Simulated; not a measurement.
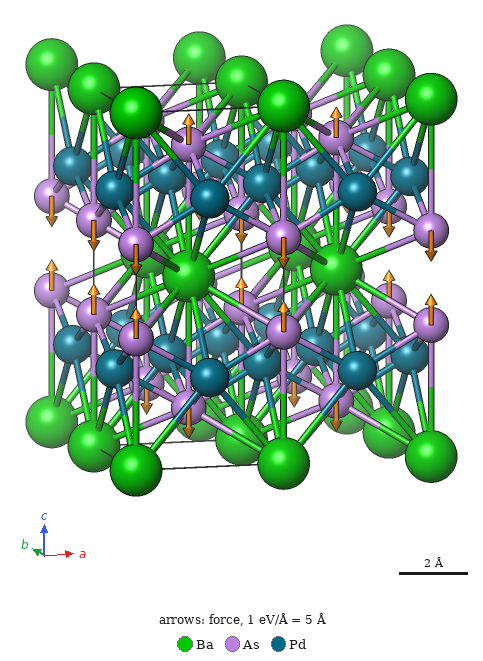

Starting geometry of crystalline BaAs2Pd2 (set up in I4/mmm) (coarse preliminary run) with the computed forces as orange arrows. A ball-and-stick model of the conventional cell (2 times the calculation's cell), repeated 2 × 2 × 1 with one cell outlined, seen slightly off an axis. Lengths and directions refer to the drawn axes.

Case: as before, with the keys of group search set back to the reference's.

Level of theory: DFT PBE, scalar-relativistic, plane waves, PAW.

The input:
```yaml
crystal:
  lattice:
    - [-2.265514, 2.265514, 5.348061]
    - [2.265514, -2.265514, 5.348061]
    - [2.265514, 2.265514, -5.348061]
  atoms:
    - { symbol: Ba, position: [0.0, 0.0, 0.0] }
    - { symbol: As, position: [0.631932, 0.631932, 0.0] }
    - { symbol: As, position: [0.368068, 0.368068, 0.0] }
    - { symbol: Pd, position: [0.25, 0.75, 0.5] }
    - { symbol: Pd, position: [0.75, 0.25, 0.5] }
basis:
  ecutwfc: 420
kpoints:
  mp_grid: { grid: [2, 2, 2] }
hamiltonian:
  xc: pbe
scf:
  occupations: { method: gaussian, width: 0.1 }
  max_iter: 58
output:
  forces: true
  stress: true
  eigenvalues: true
relax:
  adjacent_minimum: "off"
  f_tol: 0.005
  max_steps: 10
  cell: { fix: [volume] }
```

Command:
```bash
dft run input.yaml --threads 1 --pin off --max-ram 1331MiB --backend cpu --events-out ev --progress --plain --runs-dir out
```

What follows when this structure is relaxed?

Answer. It isn't relaxed: the largest force vector, on As atoms, is 0.19 eV/Å. Measured relative to the changing cell, the final displacements run against the starting forces (cosine between the two patterns −1.00). The largest moves relative to the cell, 0.062 Å, are those of As2 and As3. As3 goes along −c. Ba and Pd stay in place. The drawn cell changes at constant volume: a = b 4.531 → 4.304 Å (−5.0 %), c 10.696 → 11.852 Å (+10.8 %). Near-neighbour distances that change, for instance: As2–As3 2.822 → 3.251 Å, Ba1–As2 3.937 → 4.301 Å, Ba1–Pd4 3.505 → 3.662 Å, As2–Pd4 2.594 → 2.534 Å. The space group stays I4/mmm (No. 139). After 4 accepted moves (6 points after the start) the energy has fallen by 0.428 eV per cell of the calculation. The largest force component goes from 0.19 to 0.0011 eV/Å. The pressure goes from −0.21 to 0.62 GPa. The SCF was repeated twice at an unchanged geometry on a basis and grid sized afresh for the cell, which shifted the energy by 2.8 meV per cell of the calculation at most.

Limits of the set-up: the k-point mesh is coarse for a cell with partly filled bands.

The PBE fixed-volume relaxation behind this (5 atoms in its input) needed 32 s on one thread (processor not recorded). The program was a development build.
